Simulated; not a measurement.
System: MoS₂, space group P6_3/mmc (No. 194).

Starting cell:
```yaml
crystal:
  lattice:
    - [3.16100, 0.00000, 0.00000]
    - [-1.58050, 2.73750, 0.00000]
    - [0.00000, 0.00000, 12.29500]
  atoms:
    - { symbol: Mo, position: [0.33333, 0.66667, 0.25000] }
    - { symbol: Mo, position: [0.66667, 0.33333, 0.75000] }
    - { symbol: S, position: [0.33333, 0.66667, 0.62750] }
    - { symbol: S, position: [0.66667, 0.33333, 0.12750] }
    - { symbol: S, position: [0.33333, 0.66667, 0.87250] }
    - { symbol: S, position: [0.66667, 0.33333, 0.37250] }
```

Computed with an electronic-structure code: periodic Kohn-Sham DFT of a crystal at fixed atoms, scaled to the stated factor times the given cell; pressure positive in compression. Level: LDA.

- method: all-electron PAW
- relativity: scalar
- k mesh: 10×10×3
- occupations: Fermi–Dirac
- smearing width: 0.03 eV
- nucleus: Gaussian

V(given) is 17.73 Å³/atom.

Predict the pressure against V/V(given). The V/V(given) takes the values 0.94, 0.96, 0.98, 0.99, 1.01, 1.02, 1.04, 1.06.

The pressure falls from 12.6 GPa at V/V(given) 0.94 to −7.2 GPa at 1.06, and changes sign near 1.01. The volume at zero pressure from a fit of the pressures is 17.9 Å³/atom. The bulk modulus from that fit is 158 GPa.

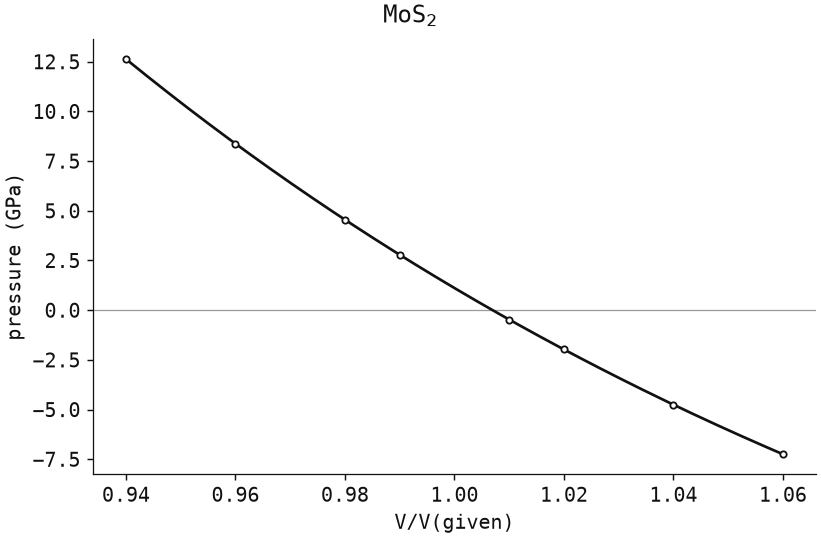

Limits of the calculation: field gradient without spin-orbit coupling on heavy atoms; the atomic fractions, and in a volume scan the shape, are frozen while scaling, which makes layered, chain and framework solids too stiff.

Timing: 7 timed runs behind this (inputs of 6 atoms) took 9.6 to 11 s of wall time each (median 11 s), on 2 threads of Arm Neoverse V1. Launch command: `dft run input.yaml --threads 2 --pin off --max-ram 8192MiB --backend cpu --events-out ev --progress --plain --runs-dir out`. The hosts were shared, so the times are rough. The program was a development build.
